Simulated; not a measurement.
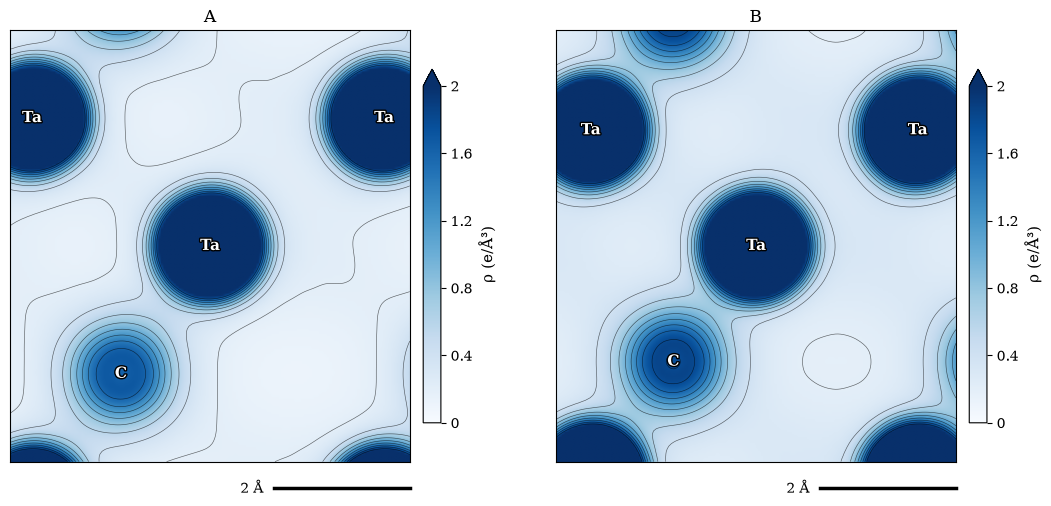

Ta$_{2}$C. The valence electron density of two cells that differ in size and shape, on the (110) plane of each (indices in the axes of the calculation cell), at one length scale and on one colour scale: A has 15.8 Å³ an atom and B 12.0.

Space group P-3m1.

Level of theory: DFT PBEsol, scalar-relativistic, plane waves, PAW.

The density is the valence pseudo-density of a PAW calculation; it isn't the true density close to the nuclei.

The larger cell:

```
Ta C
1.0
     3.25007    0.00000    0.00000
    -1.62503    2.81464    0.00000
     0.00000    0.00000    5.16713
Ta C
2 1
Direct
  0.33333 0.66667 0.25288
  0.66667 0.33333 0.74712
  0.00000 0.00000 0.00000
```

The smaller cell: a = 2.941 Å, b = 2.941 Å, c = 4.798 Å, α = 90.00°, β = 90.00°, γ = 120.00°.

Question: What changes from the larger cell to the smaller?

Answer: From the larger cell to the smaller, the shortest Ta–C contact goes from 2.29 to 2.09 Å, and the density at its midpoint from 0.52 to 0.78 e/Å³; the pressure goes from −31 to 48 GPa.

Run times: of two timed runs behind this (PBEsol single point; inputs of 3 atoms), the shorter needed 2.2 s of wall time and the longer 2.5 s, on 2 threads of AMD EPYC 9R45 (Zen 5). The hosts were shared with other jobs. The program was a development build.
